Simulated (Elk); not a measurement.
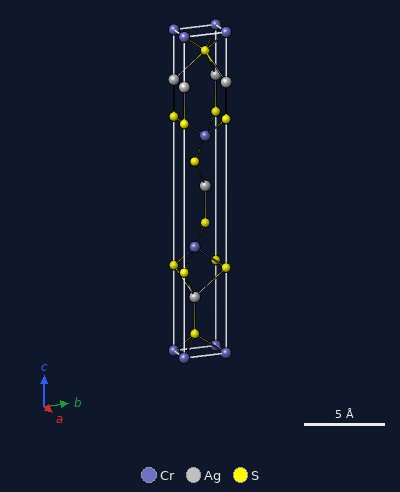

The structure as given in the input (ball-and-stick view of the cell 3 times as large as that of the calculation, set on its symmetry axes, seen slightly off an axis). An atom can appear more than once, as a periodic image. Near neighbours in the periodic cell (some may lie outside the picture): Cr has 6 S at 2.39 to 2.45 Å; Ag has 4 S at 2.36 to 2.71 Å; S has 1 Ag at 2.36 Å and 3 Cr at 2.39 Å; S has 3 Ag at 2.71 Å and 3 Cr at 2.45 Å.

# Single-point calculation of CrAgS2 (part 1 of 2)

- system: CrAgS2 (4 atoms in the cell)
- method: DFT, LDA (Perdew-Wang), all-electron APW+lo, Dirac cores, scalar-relativistic bands, spin-polarised (Elk 11.2.3 (patched build))

The structure derives from an entry of the Crystallography Open Database. It belongs to a series of runs on one base structure; here: no U, Elk.

## Input (elk.in)
```
tasks
  0

xctype
  3

rgkmax
  7.5

gmaxvr
  14.0

lmaxapw
  9

lmaxo
  7

lmaxi
  2

nrmtscf
  1.5

nempty
  14

epspot
  1e-06

epsengy
  1e-05

maxscl
  160

lradstp
  4

swidth
  0.0029399

reducebf
  0.5

spinpol
  .true.

sppath
  './'

avec
  3.30456407413 1.90789095769 12.90116025282
  -3.30456407413 1.90789095769 12.90116025282
  0.00000000000 -3.81578191558 12.90116025282

atoms
  3
  'Cr.in'
  1
  0.000000000000 0.000000000000 0.000000000000   0.00000 0.00000 -0.50000
  'Ag.in'
  1
  0.156000000000 0.156000000000 0.156000000000   0.00000 0.00000 0.00000
  'S.in'
  2
  0.271300000000 0.271300000000 0.271300000000   0.00000 0.00000 0.00000
  0.734100000000 0.734100000000 0.734100000000   0.00000 0.00000 0.00000

ngridk
  11 11 11
```

## Species file Cr.in
```
 'Cr'                                       : spsymb
 'chromium'                                 : spname
  -24.0000                                  : spzn
   94783.09202                              : spmass
  0.408248E-06    2.0500    49.5382    500    : rminsp, rmt, rmaxsp, nrmt
  10                                        : nstsp
   1   0   1   2.00000  T                   : nsp, lsp, ksp, occsp, spcore
   2   0   1   2.00000  T
   2   1   1   2.00000  T
   2   1   2   4.00000  T
   3   0   1   2.00000  F
   3   1   1   2.00000  F
   3   1   2   4.00000  F
   3   2   2   3.00000  F
   3   2   3   2.00000  F
   4   0   1   1.00000  F
   1                                        : apword
    0.1500   0  F                           : apwe0, apwdm, apwve
   0                                        : nlx
   6                                        : nlorb
   0   2                                    : lorbl, lorbord
    0.1500   0  F                           : lorbe0, lorbdm, lorbve
    0.1500   1  F
   1   2                                    : lorbl, lorbord
    0.1500   0  F                           : lorbe0, lorbdm, lorbve
    0.1500   1  F
   2   2                                    : lorbl, lorbord
    0.1500   0  F                           : lorbe0, lorbdm, lorbve
    0.1500   1  F
   0   2                                    : lorbl, lorbord
    0.1500   0  F                           : lorbe0, lorbdm, lorbve
   -2.7020   0  T
   1   2                                    : lorbl, lorbord
    0.1500   0  F                           : lorbe0, lorbdm, lorbve
   -1.6530   0  T
   2   2                                    : lorbl, lorbord
    0.1500   0  F                           : lorbe0, lorbdm, lorbve
   -0.1134   0  T
```

## Species file Ag.in
```
 'Ag'                                       : spsymb
 'silver'                                   : spname
  -47.0000                                  : spzn
   196631.6998                              : spmass
  0.291730E-06    2.2200    45.2731    600    : rminsp, rmt, rmaxsp, nrmt
  15                                        : nstsp
   1   0   1   2.00000  T                   : nsp, lsp, ksp, occsp, spcore
   2   0   1   2.00000  T
   2   1   1   2.00000  T
   2   1   2   4.00000  T
   3   0   1   2.00000  T
   3   1   1   2.00000  T
   3   1   2   4.00000  T
   3   2   2   4.00000  T
   3   2   3   6.00000  T
   4   0   1   2.00000  F
   4   1   1   2.00000  F
   4   1   2   4.00000  F
   4   2   2   4.00000  F
   4   2   3   6.00000  F
   5   0   1   1.00000  F
   1                                        : apword
    0.1500   0  F                           : apwe0, apwdm, apwve
   0                                        : nlx
   6                                        : nlorb
   0   2                                    : lorbl, lorbord
    0.1500   0  F                           : lorbe0, lorbdm, lorbve
    0.1500   1  F
   1   2                                    : lorbl, lorbord
    0.1500   0  F                           : lorbe0, lorbdm, lorbve
    0.1500   1  F
   2   2                                    : lorbl, lorbord
    0.1500   0  F                           : lorbe0, lorbdm, lorbve
    0.1500   1  F
   0   2                                    : lorbl, lorbord
    0.1500   0  F                           : lorbe0, lorbdm, lorbve
   -3.4920   0  T
   1   2                                    : lorbl, lorbord
    0.1500   0  F                           : lorbe0, lorbdm, lorbve
   -2.0961   0  T
   2   2                                    : lorbl, lorbord
    0.1500   0  F                           : lorbe0, lorbdm, lorbve
   -0.2735   0  T
```

## Species file S.in
```
 'S'                                        : spsymb
 'sulphur'                                  : spname
  -16.0000                                  : spzn
   58450.91931                              : spmass
  0.500000E-06    1.8800    35.5775    400    : rminsp, rmt, rmaxsp, nrmt
   7                                        : nstsp
   1   0   1   2.00000  T                   : nsp, lsp, ksp, occsp, spcore
   2   0   1   2.00000  T
   2   1   1   2.00000  T
   2   1   2   4.00000  T
   3   0   1   2.00000  F
   3   1   1   2.00000  F
   3   1   2   2.00000  F
   1                                        : apword
    0.1500   0  F                           : apwe0, apwdm, apwve
   0                                        : nlx
  4    : nlorb
   0   2                                    : lorbl, lorbord
    0.1500   0  F                           : lorbe0, lorbdm, lorbve
    0.1500   1  F
   1   2                                    : lorbl, lorbord
    0.1500   0  F                           : lorbe0, lorbdm, lorbve
    0.1500   1  F
   0   2                                    : lorbl, lorbord
    0.1500   0  F                           : lorbe0, lorbdm, lorbve
   -0.6346   0  T
   2   2
    0.3000   0  F
    0.3000   1  F
```

Run on 2 threads of Intel Xeon @ 2.50GHz (Skylake/Cascade Lake), 32 GiB of memory available, shared host.

Command:
```bash
OMP_NUM_THREADS=2 elk
```

## Standard output
```
┌─────────────────────────────────┐
│ Elk code version 11.2.3 started │
└─────────────────────────────────┘

┌──────────────────┐
│ Current task : 0 │
└──────────────────┘

Warning(gndstate): core states of species 3 leak from the muffin-tin :   0.5977810711E-03

┌──────────────────┐
│ Elk code stopped │
└──────────────────┘
```

## INFO.OUT (set-up, first and last loops)
```
┌─────────────────────────┐
│ Elk code version 11.2.3 │
└─────────────────────────┘

All units are atomic (Hartree, Bohr, etc.)

┌─────────────────────────────────────────────────┐
│ Ground-state run starting from atomic densities │
└─────────────────────────────────────────────────┘

Lattice vectors :
   3.304564074       1.907890958       12.90116025
  -3.304564074       1.907890958       12.90116025
   0.000000000      -3.815781916       12.90116025

Reciprocal lattice vectors :
  0.9506829292      0.5488770451      0.1623416081
 -0.9506829292      0.5488770451      0.1623416081
 -0.1691392029E-16  -1.097754090      0.1623416081

Unit cell volume      :    488.0313793
Brillouin zone volume :   0.5082669352

Muffin-tin inner radius fraction :   0.1000000000E-01

Nuclei treated as point charges

Species : 1 (Cr)
 parameters loaded from : Cr.in
 name : chromium
 nuclear charge    :   -24.00000000
 electronic charge :    24.00000000
 atomic mass :    94783.09202
 muffin-tin radius :    2.050000000
 number of radial points in muffin-tin :    749
 inner part over the whole radius :   0.9492402838E-02
 number on inner part of muffin-tin    :    529
 approximate nuclear radius :   0.6987106690E-04
 number of mesh points to nuclear radius :    263
 atomic positions (lattice), magnetic fields (Cartesian) :
  1 :   0.00000000  0.00000000  0.00000000    0.00000000  0.00000000 -0.50000000

Species : 2 (Ag)
 parameters loaded from : Ag.in
 name : silver
 nuclear charge    :   -47.00000000
 electronic charge :    47.00000000
 atomic mass :    196631.6998
 muffin-tin radius :    2.220000000
 number of radial points in muffin-tin :    897
 inner part over the whole radius :   0.9629017136E-02
 number on inner part of muffin-tin    :    641
 approximate nuclear radius :   0.8648227117E-04
 number of mesh points to nuclear radius :    337
 atomic positions (lattice), magnetic fields (Cartesian) :
  1 :   0.15600000  0.15600000  0.15600000    0.00000000  0.00000000  0.00000000

Species : 3 (S)
 parameters loaded from : S.in
 name : sulphur
 nuclear charge    :   -16.00000000
 electronic charge :    16.00000000
 atomic mass :    58450.91931
 muffin-tin radius :    1.880000000
 number of radial points in muffin-tin :    597
 inner part over the whole radius :   0.9141618419E-02
 number on inner part of muffin-tin    :    417
 approximate nuclear radius :   0.6195814986E-04
 number of mesh points to nuclear radius :    201
 atomic positions (lattice), magnetic fields (Cartesian) :
  1 :   0.27130000  0.27130000  0.27130000    0.00000000  0.00000000  0.00000000
  2 :   0.73410000  0.73410000  0.73410000    0.00000000  0.00000000  0.00000000

Total number of atoms per unit cell :    4
Total muffin-tin volume :    137.5829799
 ratio of muffin-tin to unit cell volume :   0.2819142082

Spin treatment :
 spin-polarised
 global magnetic field (Cartesian) :    0.000000000       0.000000000       0.000000000
 collinear magnetisation in z-direction

Number of Bravais lattice symmetries :   12
Number of crystal symmetries         :    6
Crystal has no inversion symmetry
Complex Hermitian eigensolver will be used

k-point grid :     11    11    11
k-point offset :    0.000000000       0.000000000       0.000000000
k-point set is reduced with full crystal symmetry group
Total number of k-points :      286

Muffin-tin radius times maximum |G+k| :    7.500000000
 using average radius
Maximum |G+k| for APW functions       :    3.735990037
Maximum (1/2)|G+k|²                   :    6.978810780
Maximum |G| for potential and density :    14.00000000
Constant for pseudocharge density :    8
 order of it for each species :   15  15  15
 order of it for pair densities of each species (exact exchange by exxq0 0: 16) :   12  14  10
Radial integration step length :    4

G-vector grid sizes :     60    60    60
Number of G-vectors :    22593

Maximum angular momentum used for
 APW functions            :    9
 outer part of muffin-tin :    7
 inner part of muffin-tin :    2

Total nuclear charge    :   -103.0000000
Total core charge       :    58.00000000
Total valence charge    :    45.00000000
Total excess charge     :    0.000000000
Total electronic charge :    103.0000000

Effective Wigner radius, rₛ :    1.041935026

Number of empty states         :     56
Total number of valence states :    158
Total number of core states    :     58

Third-order local-orbitals added for an l without core states : T
Total number of local-orbitals :     71

Exchange-correlation functional :      3     0     0
 Perdew-Wang/Ceperley-Alder, Phys. Rev. B 45, 13244 (1992)
 gradient requirement :    0
 local density approximation (LDA)

Smearing type :    3
 Fermi-Dirac
Smearing width :   0.2939900000E-02
Effective electronic temperature (K) :    928.3469954

Mixing type :    3
 Broyden mixing, J. Phys. A: Math. Gen. 17, L317 (1984)

Kohn-Sham potential initialised from atomic data

┌──────────────────────────────┐
│ Self-consistent loop started │
└──────────────────────────────┘

┌─────────────────┐
│ Loop number : 1 │
└─────────────────┘

Energies :
 Fermi                       :     0.19290929133338
 sum of occupied eigenvalues :     -4240.2877079815
 electron kinetic            :      7405.6389903600
 core electron kinetic       :      7089.5050774006
 Coulomb                     :     -14324.275240601
 Coulomb potential           :     -11340.927466997
 nuclear-nuclear             :     -846.47321689155
 electron-nuclear            :     -15631.456032312
 Hartree                     :      2153.6540086024
 Madelung                    :     -8653.8115071025
 xc potential                :     -304.91190299839
 xc effective B-field        :    -0.79535907594476E-01
 external B-field            :      0.0000000000000
 exchange                    :     -230.41055985839
 correlation                 :     -8.9503603245118
 electron entropic           :    -0.25638763697995E-02
 total energy                :     -7157.9997343005
 (external B-field energy excluded from total)

Charges :
 core                        :    58.00000000
 valence                     :    45.00000000
 interstitial                :    9.624770008
 muffin-tins (core leakage)
  species : 1 (Cr)
   atom 1                    :    20.95134405     ( -0.7346667807E-06)
  species : 2 (Ag)
   atom 1                    :    44.75819532     ( -0.1045331501E-05)
  species : 3 (S)
   atom 1                    :    13.86365859     (  0.6073982810E-03)
   atom 2                    :    13.80203203     (  0.6061598718E-03)
 total in muffin-tins        :    93.37522999
 total calculated charge     :    102.9983165
 total charge                :    103.0000000
 error                       :   0.1683543440E-02

Moments :
 interstitial                :   0.4188218470
 muffin-tins
  species : 1 (Cr)
   atom 1                    :    1.903232195
  species : 2 (Ag)
   atom 1                    :   0.2599186080E-01
  species : 3 (S)
   atom 1                    :  -0.3227797033E-02
   atom 2                    :   0.9761618907E-02
 total in muffin-tins        :    1.935757878
 total moment                :    2.354579725

┌─────────────────┐
│ Loop number : 2 │
└─────────────────┘

Energies :
 Fermi                       :     0.19054514496074
 sum of occupied eigenvalues :     -4240.3854456579
 electron kinetic            :      7406.0261188046
 core electron kinetic       :      7089.5322392661
 Coulomb                     :     -14324.683247309
 Coulomb potential           :     -11340.695412229
 nuclear-nuclear             :     -846.47321689155
 electron-nuclear            :     -15632.515472653
 Hartree                     :      2154.3054422354
 Madelung                    :     -8654.3355411950
 xc potential                :     -305.62588788599
 xc effective B-field        :    -0.84342900045906E-01
 external B-field            :      0.0000000000000
 exchange                    :     -230.44989832021
 correlation                 :     -8.9511186692488
 electron entropic           :    -0.24155666387548E-02
 total energy                :     -7158.0605610608
 (external B-field energy excluded from total)
```
